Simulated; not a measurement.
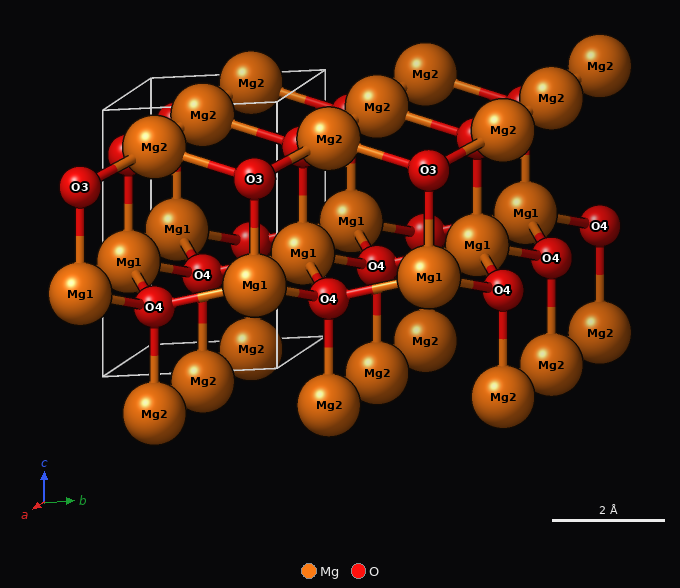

The input geometry of the first run (ball-and-stick view of the cell of the calculation, repeated 3 × 3 × 1, seen slightly off an axis; atoms are numbered from 1 in the order of the input).

## What a change does: single-point calculation on MgO

System: MgO (P6₃mc, 4 atoms in the cell).
Method of the first run: Kohn-Sham DFT of a periodic cell, PBE, built-in PAW, no spin polarisation.

The structure derives from a Materials Project entry. Text and figures count atoms from 1; the logs count them from 0 in places.

Input file, the first run:
```yaml
crystal:
  lattice:
    - [3.2402621826, 0.0, 0.0]
    - [-1.6201310913, 2.806149365, 0.0]
    - [0.0, 0.0, 4.8811616653]
  atoms:
    - { symbol: Mg, position: [0.6666666667, 0.3333333333, 0.50215974] }
    - { symbol: Mg, position: [0.3333333333, 0.6666666667, 0.00215974] }
    - { symbol: O, position: [0.6666666667, 0.3333333333, 0.90244026] }
    - { symbol: O, position: [0.3333333333, 0.6666666667, 0.40244026] }
hamiltonian:
  xc: pbe
  pseudopotentials: { kind: paw }
kpoints:
  mp_grid: { grid: [9, 9, 6] }
scf:
  occupations: { method: fermi_dirac, width: 0.05 }
output:
  forces: true
  stress: true
  eigenvalues: true
```

Launched with:
```bash
dft run input.yaml --threads 2 --pin off --max-ram 5120MiB --backend cpu --events-out ev --progress --plain --runs-dir out
```

Hardware: 2 threads of Arm Neoverse N1, 98 GiB of memory available, shared host.

Output, shortened to warnings, some set-up lines, iterations and results (the first run):
```
Basis set: ecut = 420 eV, 893 PW (Γ), exchange–correlation on 48×48×72 points (8 copies of the dense FFT grid, shifted against one another)
Symmetry: 12 space group operations
k-points: 48 of 486 (time reversal used)
Initial density: superposition of atomic densities (neutral atoms: chi_scale 0, normalization atom), corrected by the library's trained network
[...]
SCF iter   1: F=—  HF=-4987.857050 eV  |F-HF|=—  |Δ(HF+E_count)|=         —  Δρ=1.27e-3  dr2=5.23e-4  ethr=1.77e-3  ⟨swp⟩=5.6  Hψ=4481  notcnv=0
SCF iter   2: F=—  HF=-4987.856379 eV  |F-HF|=—  |Δ(HF+E_count)|=   6.72e-4  Δρ=4.77e-4  dr2=5.55e-5  ethr=1.63e-6  ⟨swp⟩=2.1  Hψ=2021  notcnv=0
SCF iter   3: F=—  HF=-4987.856132 eV  |F-HF|=—  |Δ(HF+E_count)|=   2.47e-4  Δρ=2.67e-4  dr2=2.48e-5  ethr=1.73e-7  ⟨swp⟩=3.0  Hψ=1849  notcnv=0
SCF iter   4: F=—  HF=-4987.856134 eV  |F-HF|=—  |Δ(HF+E_count)|=   1.87e-6  Δρ=5.82e-5  dr2=8.01e-7  ethr=7.76e-8  ⟨swp⟩=2.0  Hψ=1728  notcnv=0
SCF iter   5: F=—  HF=-4987.856133 eV  |F-HF|=—  |Δ(HF+E_count)|=   7.93e-7  Δρ=4.05e-5  dr2=4.82e-7  ethr=2.50e-9  ⟨swp⟩=2.0  Hψ=1728  notcnv=0
SCF iter   6: F=-4987.856133 eV  HF=-4987.856133 eV  |F-HF|=4.58e-9  |Δ(HF+E_count)|=   1.28e-7  Δρ=5.06e-6  dr2=7.44e-9  ethr=3.13e-10  ⟨swp⟩=3.0  Hψ=4020  notcnv=0
SCF 1 converged in 6 iterations: F = -4987.856133 eV  dr2 = 7.44e-9
SCF converged after 6 iterations
Free energy (F): -4987.856133 eV
Harris-Foulkes:  -4987.856133 eV  (|F-HF|=4.58e-9)
Internal energy: -4987.856133 eV  (E = F + TS)
E sigma→0 (E₀):  -4987.856133 eV
Fermi energy:    7.628807 eV
--- Per-component energies (eV) ---
  E_band       = -646.595351
  E_kinetic    = 512.001729
  E_local      = -3659.927021  (includes V_loc(G=0)·N_el)
  E_nonlocal   = 286.387139
  E_hartree    = 1303.708834
  E_xc         = -210.253686
  E_vxc        = -269.323354  (∫ρ·V_xc dr)
  E_paw        = -899.438130  (= ΣΔE_a)
  E_vpaw       = -123.157655  (= ΣTr[D̂ρ^β])
  E_aug_tail   = 0.004935  (compensation charges beyond the density's cutoff)
  E_ewald      = -2320.339932
  E_smearing   = -0.000000  (= −TS)
  E_closure    = 0.000000  (closes the sum)
  Σ components = -4987.856133   (vs F -4987.856133, Δ=0.00e0)
--- Forces (eV/Å), atoms counted from 1 ---
  atom   1  Mg    -0.00000000     0.00000000    -0.05644575
  atom   2  Mg     0.00000000    -0.00000000    -0.05644575
  atom   3  O     -0.00000000     0.00000000     0.05641921
  atom   4  O     -0.00000000    -0.00000000     0.05641921
  max |Σ_I F_I| component: 5.31e-5 eV/Å
--- Stress (GPa, compression-positive) ---
       12.736717       0.000000       0.000000
        0.000000      12.736717       0.000000
       -0.000000       0.000000      11.568722
  P = ⅓ Tr σ = 12.3474 GPa (123.474 kbar)
```

The input of the second run differs as follows (lines with − go, lines with + come):
```diff
-    - [3.2402621826, 0.0, 0.0]
-    - [-1.6201310913, 2.806149365, 0.0]
-    - [0.0, 0.0, 4.8811616653]
+    - [3.3513154912, 0.0, 0.0]
+    - [-1.6756577457, 2.9023243515, 0.0]
+    - [0.0, 0.0, 5.0484534221]
```

Predict how the results change.

With the same functional and potentials, the second run lies 36.5 meV per atom lower. The gap on the mesh goes from 3.83 to 3.27 eV. The pressure goes from 12.35 to −1.33 GPa. The volume per atom goes from 11.10 to 12.28 Å³. The number of SCF iterations is the same. The plane waves at Γ go from 893 to 953.

Output, shortened to warnings, some set-up lines, iterations and results (the second run):
```
Basis set: ecut = 420 eV, 953 PW (Γ), exchange–correlation on 48×48×72 points (8 copies of the dense FFT grid, shifted against one another)
Symmetry: 12 space group operations
k-points: 48 of 486 (time reversal used)
Initial density: superposition of atomic densities (neutral atoms: chi_scale 0, normalization atom), corrected by the library's trained network
[...]
SCF iter   1: F=—  HF=-4988.002797 eV  |F-HF|=—  |Δ(HF+E_count)|=         —  Δρ=1.10e-3  dr2=4.74e-4  ethr=1.77e-3  ⟨swp⟩=5.9  Hψ=4486  notcnv=0
SCF iter   2: F=—  HF=-4988.002218 eV  |F-HF|=—  |Δ(HF+E_count)|=   5.80e-4  Δρ=4.16e-4  dr2=3.74e-5  ethr=1.48e-6  ⟨swp⟩=3.1  Hψ=2115  notcnv=0
SCF iter   3: F=—  HF=-4988.002024 eV  |F-HF|=—  |Δ(HF+E_count)|=   1.94e-4  Δρ=2.21e-4  dr2=1.71e-5  ethr=1.17e-7  ⟨swp⟩=2.1  Hψ=1308  notcnv=0
SCF iter   4: F=—  HF=-4988.002044 eV  |F-HF|=—  |Δ(HF+E_count)|=   2.01e-5  Δρ=3.54e-5  dr2=4.13e-7  ethr=5.36e-8  ⟨swp⟩=2.1  Hψ=1522  notcnv=0
SCF iter   5: F=-4988.002044 eV  HF=-4988.002044 eV  |F-HF|=2.33e-8  |Δ(HF+E_count)|=   2.68e-7  Δρ=1.07e-5  dr2=5.01e-8  ethr=1.29e-9  ⟨swp⟩=2.0  Hψ=1728  notcnv=0
SCF iter   6: F=-4988.002044 eV  HF=-4988.002044 eV  |F-HF|=2.54e-9  |Δ(HF+E_count)|=   3.28e-8  Δρ=2.78e-6  dr2=3.83e-9  ethr=1.56e-10  ⟨swp⟩=2.1  Hψ=3531  notcnv=0
SCF 1 converged in 6 iterations: F = -4988.002044 eV  dr2 = 3.83e-9
SCF converged after 6 iterations
Free energy (F): -4988.002044 eV
Harris-Foulkes:  -4988.002044 eV  (|F-HF|=2.54e-9)
Internal energy: -4988.002044 eV  (E = F + TS)
E sigma→0 (E₀):  -4988.002044 eV
Fermi energy:    6.388650 eV
--- Per-component energies (eV) ---
  E_band       = -681.975298
  E_kinetic    = 506.738173
  E_local      = -3774.735927  (includes V_loc(G=0)·N_el)
  E_nonlocal   = 285.935425
  E_hartree    = 1346.023504
  E_xc         = -208.571789
  E_vxc        = -267.033956  (∫ρ·V_xc dr)
  E_paw        = -899.946031  (= ΣΔE_a)
  E_vpaw       = -124.931434  (= ΣTr[D̂ρ^β])
  E_aug_tail   = 0.004898  (compensation charges beyond the density's cutoff)
  E_ewald      = -2243.450297
  E_smearing   = -0.000000  (= −TS)
  E_closure    = 0.000000  (closes the sum)
  Σ components = -4988.002044   (vs F -4988.002044, Δ=0.00e0)
--- Forces (eV/Å), atoms counted from 1 ---
  atom   1  Mg     0.00000000     0.00000000     0.04313503
  atom   2  Mg     0.00000000    -0.00000000     0.04313503
  atom   3  O      0.00000000     0.00000000    -0.04316190
  atom   4  O     -0.00000000    -0.00000000    -0.04316190
  max |Σ_I F_I| component: 5.37e-5 eV/Å
--- Stress (GPa, compression-positive) ---
       -1.624469      -0.000000       0.000000
       -0.000000      -1.624469       0.000000
       -0.000000       0.000000      -0.749101
  P = ⅓ Tr σ = -1.3327 GPa (-13.327 kbar)
```

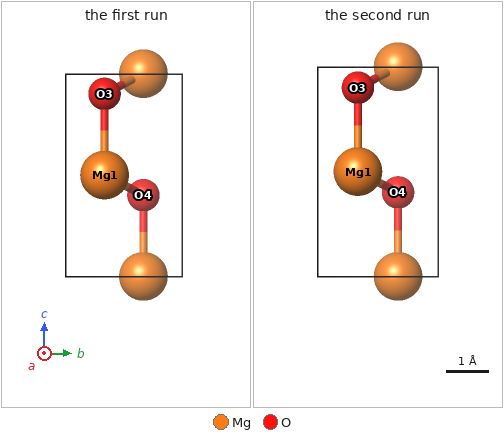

The two input geometries at one scale (ball-and-stick view of the cell of the calculation, along the a axis). No atom moves by more than 0.005 Å relative to the cell. The drawn cell changes as follows: a = b 3.240 → 3.351 Å (+3.4 %), c 4.881 → 5.048 Å (+3.4 %); the volume changes by +10.6 %. Among the contacts that change: Mg–O 1.954 → 2.021 Å, Mg–O 1.933 → 1.999 Å.

The two runs side by side:

```csv
quantity,the first run,the second run
outcome,converged,converged
free energy per atom (eV),−1246.9640,−1247.0005
gap on the mesh (eV),3.83,3.27
pressure (GPa),12.35,−1.33
volume per atom (Å³),11.10,12.28
largest force (eV/Å),0.056,0.043
SCF iterations,6,6
irreducible k-points,48,48
plane waves at Γ,893,953
wall time (shared host),3.2 s,3.3 s
```

For the first run: The cell is under a pressure of 12.3 GPa at this level, so it is not at its volume of zero pressure.
